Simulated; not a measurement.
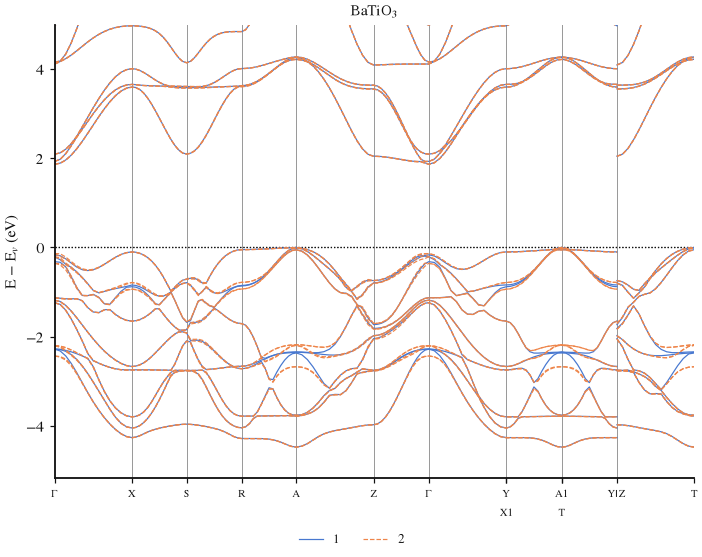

Band structures of BaTiO₃, space group Amm2 (No. 38), 5 atoms in the primitive cell (a = 3.99 Å, b = 4.02 Å, c = 4.02 Å, α = 89.83°, β = 90.00°, γ = 90.00°), by two methods on the same cell. Each is counted from its own valence-band top.

Which curve is which? The methods: PBEsol, PBEsol+SOC.

1 is PBEsol; 2 is PBEsol+SOC. PBEsol gives a gap of 1.87 eV along the path and PBEsol+SOC gives a gap of 1.86 eV along the path. Spin-orbit coupling splits levels that are degenerate without it.

Settings. PBEsol: built-in PAW, no spin polarisation, no spin-orbit coupling, 7×7×7 k mesh, 420 eV cutoff, Fermi-Dirac smearing of 0.05 eV. PBEsol+SOC: built-in PAW, spin-orbit coupling, no magnetisation, 7×7×7 k mesh, 420 eV cutoff, Fermi-Dirac smearing of 0.05 eV.

In reduced coordinates of the cell that was run, X is (0, 0.499, −0.499), S is (0, 0, −0.5), R is (−0.5, 0, −0.5), A is (−0.5, 0.499, −0.499), Z is (−0.5, 0, 0), Y is (0, −0.5, −0.5), X1 is (0, −0.499, −0.501), A1 is (−0.5, −0.499, −0.501) and T is (−0.5, −0.5, −0.5). The cell is at −4 GPa in PBEsol+SOC and −4 GPa in PBEsol. The PAW data sets were made with another functional. LDA, GGA and most meta-GGA functionals understate gaps.

Wall-clock times with 5 atoms in the input: PBEsol band structure, 30 s on one thread of Intel Xeon at 2.3 GHz; PBEsol band structure with spin-orbit coupling, 91 s on 2 threads of Arm Neoverse V1. This isn't a like-for-like benchmark. The hosts were shared, so the times are rough. The program was a development build.
